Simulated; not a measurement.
## Run report: Zr15BO32 (charge −1), single-point calculation (part 2 of 3)

Zr15BO32 (defect cell, 48 atoms in the cell, total charge −1); DFT PBE, scalar-relativistic, plane waves, PAW, spin-polarised; cutoff 420 eV, 2×2×1 k-mesh, Gaussian smearing of 0.05 eV, collinear spins. The structure derives from a Materials Project entry.

Output, continued:
```
  k-point 0 ↑: bands = ["-39.4826", "-39.4720", "-39.3271", "-39.3075", "-39.2362", "-39.2256", "-39.1995", "-39.1934", "-39.1501", "-39.1013", "-39.0711", "-38.9356", "-38.8967", "-38.6860", "-38.3328", "-17.9795", "-17.9750", "-17.9553", "-17.9348", "-17.7967", "-17.7754", "-17.7348", "-17.7169", "-17.6081", "-17.5831", "-17.5772", "-17.5464", "-17.5285", "-17.5112", "-17.4833", "-17.4717", "-17.4709", "-17.4480", "-17.4386", "-17.4269", "-17.3989", "-17.3950", "-17.3672", "-17.3598", "-17.3436",
      "-17.3029", "-17.2751", "-17.2660", "-17.2542", "-17.2098", "-17.1976", "-17.1735", "-17.1642", "-17.1239", "-17.0952", "-17.0731", "-17.0646", "-17.0420", "-16.9393", "-16.9321", "-16.8561", "-16.7807", "-16.5713", "-16.5563", "-16.5037", "-10.1850", "-8.9612", "-8.7815", "-8.6795", "-8.4285", "-8.3819", "-8.3664", "-8.3174", "-8.2348", "-8.1026", "-7.9981", "-7.9886", "-7.8900", "-7.8637", "-7.8292", "-7.8200", "-7.5060", "-7.4969", "-7.4896", "-7.4567",
      "-7.4386", "-7.3606", "-7.3051", "-7.1926", "-7.0453", "-6.9515", "-6.9494", "-6.9029", "-6.8388", "-6.7363", "-6.3946", "-6.0503", "2.0999", "3.0887", "3.4922", "3.5694", "3.5987", "3.8246", "3.8792", "4.0892", "4.0952", "4.1663", "4.3109", "4.3542", "4.4111", "4.4190", "4.4771", "4.5426", "4.5522", "4.6202", "4.7733", "4.8169", "4.8317", "4.8620", "4.8728", "4.9237", "4.9578", "4.9826", "5.0064", "5.0324",
      "5.0429", "5.0653", "5.2026", "5.2686", "5.4307", "5.4922", "5.6070", "5.6514", "5.6616", "5.7343", "5.7491", "5.7643", "5.8267", "5.9423", "6.0861", "6.1726", "6.2541", "6.2873", "6.3291", "6.3553", "6.3930", "6.4864", "6.5603", "6.6011", "6.6404", "6.6537", "6.6883", "6.7167", "6.7624", "6.7863", "6.8230", "6.8589", "6.8771", "6.8937", "6.9174", "6.9280", "6.9682", "6.9859", "7.0119", "7.0324",
      "7.0563", "7.0705", "7.1213", "7.1647", "7.2461", "7.2749", "7.3505", "7.3581", "7.3991", "7.4352", "7.4435", "7.4771", "7.5064", "7.5577", "7.5865", "7.5894", "7.6910", "7.7109", "7.7313", "7.7611", "7.7894", "7.9861", "8.0025", "8.0372", "8.0874", "8.1143", "8.3836", "8.6314", "11.9575", "12.0300", "12.0436", "12.1462", "12.1484", "12.2772", "12.2925", "12.4104", "12.5079", "12.6344", "12.8947", "12.9140",
      "12.9574", "12.9928", "13.0500", "13.0864", "13.1010", "13.1657", "13.1866", "13.2088", "13.2651", "13.2781", "13.3254", "13.3637", "13.4455", "13.4947", "13.5675", "13.6557", "13.7529", "13.7830", "13.8271", "13.9200", "13.9500", "14.0421", "14.1240", "14.1346", "14.2680", "14.2845", "14.3521", "14.4161", "14.4836", "14.6414", "14.7006", "14.8114", "14.8976", "15.4494", "15.5388", "15.6645", "15.8461"]
  k-point 1 ↑: bands = ["-39.4808", "-39.4738", "-39.3258", "-39.3088", "-39.2363", "-39.2254", "-39.1988", "-39.1939", "-39.1502", "-39.1014", "-39.0712", "-38.9356", "-38.8967", "-38.6859", "-38.3329", "-17.9496", "-17.9241", "-17.8863", "-17.8581", "-17.7875", "-17.7655", "-17.7564", "-17.7412", "-17.7042", "-17.6302", "-17.6042", "-17.5752", "-17.5668", "-17.5347", "-17.4640", "-17.4557", "-17.4409", "-17.4300", "-17.4137", "-17.3931", "-17.3829", "-17.3790", "-17.3456", "-17.3330", "-17.3298",
      "-17.2877", "-17.2815", "-17.2739", "-17.2600", "-17.2409", "-17.2073", "-17.1950", "-17.1566", "-17.1503", "-17.1151", "-17.0992", "-17.0774", "-17.0431", "-16.9755", "-16.9024", "-16.8591", "-16.8048", "-16.5736", "-16.5616", "-16.5545", "-10.1514", "-8.9307", "-8.7551", "-8.4178", "-8.3748", "-8.2491", "-8.2358", "-8.1762", "-8.0814", "-8.0234", "-8.0116", "-7.9765", "-7.9442", "-7.9348", "-7.8937", "-7.8084", "-7.5576", "-7.5325", "-7.5028", "-7.4650",
      "-7.4265", "-7.3315", "-7.2677", "-7.2452", "-7.2334", "-7.1490", "-7.0294", "-6.9850", "-6.9483", "-6.7607", "-6.4072", "-6.2936", "2.1482", "3.1720", "3.5114", "3.7628", "3.8592", "4.0079", "4.0484", "4.3058", "4.3628", "4.3884", "4.4314", "4.4472", "4.4955", "4.5515", "4.5938", "4.6024", "4.6703", "4.7000", "4.7198", "4.7922", "4.8259", "4.8442", "4.8907", "4.9308", "4.9436", "4.9784", "5.0258", "5.0699",
      "5.1189", "5.1367", "5.1634", "5.1945", "5.2772", "5.3664", "5.4049", "5.5501", "5.6051", "5.7218", "5.7662", "5.8768", "5.9868", "6.0161", "6.0380", "6.1118", "6.1210", "6.2055", "6.2263", "6.2383", "6.2699", "6.3519", "6.3626", "6.4167", "6.4621", "6.4829", "6.5646", "6.6003", "6.6277", "6.6789", "6.7269", "6.7606", "6.7927", "6.8175", "6.8544", "6.9208", "6.9405", "6.9650", "6.9800", "7.0040",
      "7.0264", "7.0518", "7.1204", "7.1820", "7.2168", "7.2570", "7.2764", "7.3293", "7.3508", "7.3678", "7.3921", "7.4597", "7.4890", "7.5068", "7.5465", "7.6279", "7.6493", "7.6720", "7.7103", "7.7455", "7.7897", "7.8145", "7.8464", "7.9041", "8.0297", "8.2931", "8.3849", "8.5640", "12.1339", "12.3079", "12.3416", "12.4200", "12.4397", "12.4877", "12.5740", "12.6001", "12.7055", "12.7905", "12.8180", "12.8859",
      "12.9197", "12.9588", "12.9855", "13.0604", "13.1402", "13.2093", "13.2457", "13.2790", "13.4012", "13.4435", "13.4794", "13.4958", "13.5818", "13.5934", "13.6077", "13.6689", "13.7109", "13.7518", "13.7799", "13.8329", "13.8891", "13.9010", "14.0278", "14.0887", "14.1498", "14.1943", "14.2561", "14.4382", "14.5250", "14.5643", "14.8056", "15.0134", "15.0781", "15.4895", "15.5829", "15.6453", "16.0174"]
  k-point 2 ↑: bands = ["-39.4824", "-39.4719", "-39.3272", "-39.3075", "-39.2350", "-39.2273", "-39.1990", "-39.1932", "-39.1502", "-39.1015", "-39.0711", "-38.9356", "-38.8968", "-38.6860", "-38.3328", "-17.9532", "-17.9144", "-17.9008", "-17.8296", "-17.8165", "-17.7913", "-17.7457", "-17.6971", "-17.6946", "-17.6388", "-17.5977", "-17.5832", "-17.5816", "-17.5245", "-17.5076", "-17.4854", "-17.4251", "-17.4030", "-17.3972", "-17.3815", "-17.3767", "-17.3696", "-17.3642", "-17.3309", "-17.3037",
      "-17.2950", "-17.2870", "-17.2793", "-17.2520", "-17.2286", "-17.2119", "-17.1972", "-17.1680", "-17.1594", "-17.1163", "-17.0875", "-17.0671", "-17.0652", "-16.9677", "-16.9346", "-16.8686", "-16.8038", "-16.6043", "-16.5600", "-16.5041", "-10.1722", "-8.9768", "-8.7799", "-8.4106", "-8.3268", "-8.2502", "-8.2003", "-8.1490", "-8.0687", "-8.0264", "-7.9667", "-7.9096", "-7.8901", "-7.8730", "-7.7996", "-7.7180", "-7.6877", "-7.5686", "-7.4777", "-7.4249",
      "-7.3664", "-7.3519", "-7.2978", "-7.2688", "-7.2427", "-7.1997", "-7.1777", "-7.1670", "-7.1136", "-6.7924", "-6.3996", "-6.0504", "2.1123", "3.1234", "3.5974", "3.7514", "3.8566", "3.9689", "4.1462", "4.3355", "4.3957", "4.4423", "4.4627", "4.5436", "4.5717", "4.5777", "4.6300", "4.6612", "4.6788", "4.7301", "4.7656", "4.7955", "4.8144", "4.8383", "4.8566", "4.9094", "4.9563", "4.9674", "4.9901", "5.0947",
      "5.1133", "5.1827", "5.2077", "5.2269", "5.2328", "5.3651", "5.3877", "5.4398", "5.5348", "5.6285", "5.6668", "5.7495", "5.8361", "5.9208", "6.0022", "6.0671", "6.1160", "6.1418", "6.1936", "6.2324", "6.3073", "6.3498", "6.3769", "6.4100", "6.4505", "6.5120", "6.5715", "6.6025", "6.6218", "6.6719", "6.7107", "6.7438", "6.7641", "6.7989", "6.8517", "6.8845", "6.8982", "6.9439", "6.9694", "7.0198",
      "7.0619", "7.1253", "7.1448", "7.1918", "7.2462", "7.2624", "7.3071", "7.3151", "7.3792", "7.4169", "7.4316", "7.4604", "7.4953", "7.5060", "7.5704", "7.5800", "7.6057", "7.6443", "7.7127", "7.7666", "7.8253", "7.9326", "7.9492", "8.0113", "8.1008", "8.1662", "8.3970", "8.4765", "12.1829", "12.2810", "12.3414", "12.3580", "12.4201", "12.4600", "12.5741", "12.6307", "12.7496", "12.7813", "12.8415", "12.9141",
      "12.9353", "12.9585", "13.0070", "13.1143", "13.1750", "13.2457", "13.2933", "13.3751", "13.4155", "13.4282", "13.4821", "13.5110", "13.5573", "13.5944", "13.6340", "13.6456", "13.7130", "13.7490", "13.7975", "13.8492", "13.8718", "13.9139", "13.9769", "14.0158", "14.0855", "14.1704", "14.3271", "14.3840", "14.4534", "14.6622", "14.6916", "14.7719", "15.2304", "15.3831", "15.4494", "15.7665", "15.9078"]
  k-point 3 ↓: bands = ["-39.4807", "-39.4737", "-39.3259", "-39.3089", "-39.2341", "-39.2272", "-39.1994", "-39.1935", "-39.1500", "-39.1016", "-39.0712", "-38.9356", "-38.8968", "-38.6860", "-38.3329", "-17.9245", "-17.9205", "-17.9163", "-17.8805", "-17.7416", "-17.6997", "-17.6688", "-17.6215", "-17.6154", "-17.6018", "-17.5978", "-17.5686", "-17.5632", "-17.5509", "-17.4907", "-17.4814", "-17.4572", "-17.4545", "-17.4326", "-17.4230", "-17.3935", "-17.3896", "-17.3699", "-17.3649", "-17.3421",
      "-17.3391", "-17.3118", "-17.2885", "-17.2824", "-17.2817", "-17.2602", "-17.2166", "-17.1925", "-17.1213", "-17.1084", "-17.0886", "-17.0839", "-17.0668", "-16.9391", "-16.9022", "-16.8689", "-16.7834", "-16.6051", "-16.5651", "-16.5560", "-10.1420", "-8.9444", "-8.7498", "-8.1410", "-8.1373", "-8.0763", "-8.0278", "-7.9993", "-7.9655", "-7.9415", "-7.9256", "-7.8795", "-7.8563", "-7.8216", "-7.7839", "-7.7231", "-7.6908", "-7.5730", "-7.5377", "-7.5302",
      "-7.4968", "-7.4755", "-7.4362", "-7.4159", "-7.3685", "-7.3534", "-7.3022", "-7.2433", "-7.2269", "-6.7947", "-6.4067", "-6.2934", "2.1551", "3.2017", "3.5203", "4.0251", "4.3728", "4.3856", "4.4122", "4.4148", "4.4594", "4.4852", "4.5421", "4.5637", "4.6147", "4.6230", "4.6878", "4.7439", "4.7924", "4.8095", "4.8528", "4.8793", "4.9303", "4.9389", "4.9640", "4.9774", "5.0075", "5.0533", "5.0898", "5.1647",
      "5.2018", "5.2307", "5.2677", "5.3729", "5.4513", "5.4756", "5.5400", "5.5790", "5.5919", "5.6256", "5.6401", "5.6604", "5.6820", "5.7550", "5.7682", "5.7828", "5.8055", "5.8157", "5.8472", "5.8546", "5.9402", "6.0603", "6.0787", "6.1220", "6.1808", "6.3838", "6.4381", "6.4654", "6.4782", "6.5131", "6.5649", "6.6020", "6.6551", "6.6801", "6.7284", "6.9061", "6.9316", "6.9731", "6.9908", "7.0210",
      "7.0271", "7.0545", "7.0895", "7.1060", "7.1538", "7.2150", "7.2358", "7.2952", "7.3532", "7.4028", "7.4557", "7.4768", "7.4889", "7.5780", "7.6072", "7.6180", "7.6671", "7.6899", "7.7302", "7.7824", "7.8430", "7.8833", "7.9146", "7.9492", "8.0303", "8.2260", "8.3927", "8.6582", "12.3433", "12.4415", "12.4771", "12.5386", "12.5526", "12.6337", "12.6777", "12.8332", "12.9167", "12.9425", "12.9868", "13.0615",
      "13.0827", "13.1037", "13.1304", "13.1840", "13.2079", "13.2582", "13.2797", "13.3941", "13.4526", "13.5304", "13.5441", "13.6046", "13.6337", "13.6528", "13.6707", "13.6914", "13.7268", "13.7400", "13.7721", "13.7818", "13.8744", "13.8840", "13.9482", "13.9715", "14.0053", "14.0379", "14.1184", "14.2483", "14.3088", "14.5055", "14.6771", "14.8710", "15.0214", "15.5530", "15.9600", "16.0259", "16.1375"]
--- Löwdin populations: 48 sites ---
  site symbol       q [e]    m [muB]
     0      B      2.4247     0.0000
     1     Zr     10.5249     0.0000
     2     Zr     10.5383     0.0000
     3     Zr     10.5635     0.0000
     4     Zr     10.5858     0.0000
     5     Zr     10.5433    -0.0000
     6     Zr     10.5455    -0.0000
     7     Zr     10.5363    -0.0000
     8     Zr     10.5206     0.0000
     9     Zr     10.5379    -0.0000
    10     Zr     10.5444     0.0000
    11     Zr     10.5550     0.0000
    12     Zr     10.5546     0.0000
    13     Zr     10.5478    -0.0000
    14     Zr     10.5562     0.0000
    15     Zr     10.5592     0.0000
    16      O      6.6921    -0.0000
    17      O      6.7015     0.0000
    18      O      6.7093    -0.0000
    19      O      6.6961     0.0000
    20      O      6.6827     0.0000
    21      O      6.6858     0.0000
    22      O      6.6906    -0.0000
    23      O      6.5724    -0.0000
    24      O      6.5808    -0.0000
    25      O      6.6898    -0.0000
    26      O      6.6983     0.0000
    27      O      6.7047     0.0000
    28      O      6.6221    -0.0000
    29      O      6.7016     0.0000
    30      O      6.6935     0.0000
    31      O      6.6936     0.0000
    32      O      6.6856    -0.0000
    33      O      6.6903     0.0000
    34      O      6.6998     0.0000
    35      O      6.6374    -0.0000
    36      O      6.5857    -0.0000
    37      O      6.6970     0.0000
    38      O      6.6940     0.0000
    39      O      6.6976     0.0000
    40      O      6.7062    -0.0000
    41      O      6.7094     0.0000
    42      O      6.5864    -0.0000
    43      O      6.6955     0.0000
    44      O      6.6898    -0.0000
    45      O      6.7079     0.0000
    46      O      6.7003     0.0000
    47      O      6.6814    -0.0000
  spilling = 0.004476 (of n_electrons = 376.000000)
--- Bader charges: 48 sites ---
  site symbol  charge [e]  shift [e]    m [muB]
     0      B      2.3374     0.0006     0.0000
     1     Zr      2.5713     0.0009     0.0000
     2     Zr      2.6031     0.0007     0.0000
     3     Zr      2.5854     0.0010     0.0000
     4     Zr      2.5777     0.0014     0.0000
     5     Zr      2.6025     0.0007     0.0000
     6     Zr      2.6009     0.0007     0.0000
     7     Zr      2.6034     0.0007     0.0000
     8     Zr      2.6101     0.0006     0.0000
     9     Zr      2.6014     0.0007     0.0000
    10     Zr      2.5870     0.0008     0.0000
    11     Zr      2.5894     0.0010     0.0000
    12     Zr      2.5818     0.0010     0.0000
    13     Zr      2.6006     0.0008     0.0000
    14     Zr      2.5827     0.0009     0.0000
    15     Zr      2.5722     0.0012     0.0000
    16      O     -1.3099     0.0004     0.0000
    17      O     -1.3177     0.0003     0.0000
    18      O     -1.3271     0.0003     0.0000
    19      O     -1.3130     0.0003     0.0000
    20      O     -1.3003     0.0004     0.0000
    21      O     -1.3113     0.0005     0.0000
    22      O     -1.3141     0.0004     0.0000
    23      O     -1.1638     0.0015     0.0000
    24      O     -1.4793     0.0003     0.0000
    25      O     -1.3092     0.0004     0.0000
    26      O     -1.3159     0.0003     0.0000
    27      O     -1.3099     0.0005     0.0000
    28      O     -1.2094     0.0014     0.0000
    29      O     -1.3192     0.0003     0.0000
    30      O     -1.3142     0.0003     0.0000
    31      O     -1.3143     0.0003     0.0000
    32      O     -1.3044     0.0004     0.0000
    33      O     -1.3016     0.0005     0.0000
    34      O     -1.3173     0.0003     0.0000
    35      O     -1.2189     0.0013     0.0000
    36      O     -1.4847     0.0003     0.0000
    37      O     -1.3158     0.0003     0.0000
    38      O     -1.3134     0.0003     0.0000
    39      O     -1.3183     0.0004     0.0000
    40      O     -1.3209     0.0003     0.0000
    41      O     -1.3238     0.0003     0.0000
    42      O     -1.5058     0.0004     0.0000
    43      O     -1.3117     0.0003     0.0000
    44      O     -1.3053     0.0003     0.0000
    45      O     -1.3158     0.0002     0.0000
    46      O     -1.3149     0.0004     0.0000
    47      O     -1.3056     0.0004     0.0000
  estimated error of the sums over rays = 5.6e-4 e
```

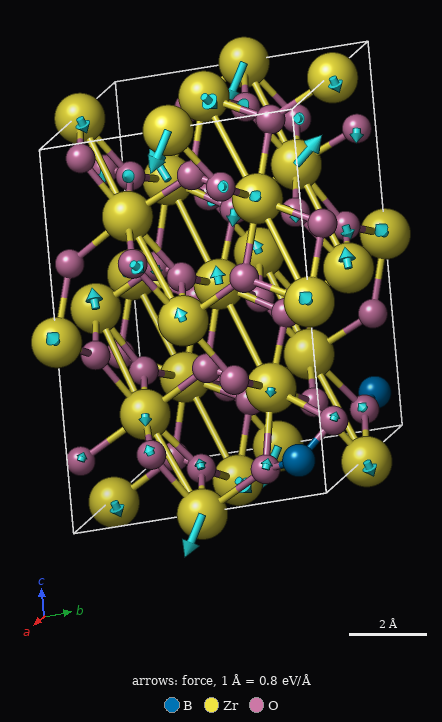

**Figure 1.** Forces on the atoms as teal arrows (ball-and-stick view of the cell of the calculation, seen slightly off an axis); the smallest are left out. The largest act on Zr13 (0.99 eV/Å); Zr12 (0.86 eV/Å); Zr5 (0.84 eV/Å); Zr3 (0.51 eV/Å), among others. Atoms are counted from 1 in the order of the input and aren't labelled in the picture. The geometry is not a stationary point of this energy.

Cost: the run behind this (48 atoms in its input) took 4.4 min on 4 threads of Arm Neoverse N1, with a peak memory of 3.1 GiB. Command: `dft run input.yaml --threads 4 --pin off --max-ram 10240MiB --backend cpu --events-out ev --progress --plain --runs-dir out`. The host was shared, and the program was a development build.
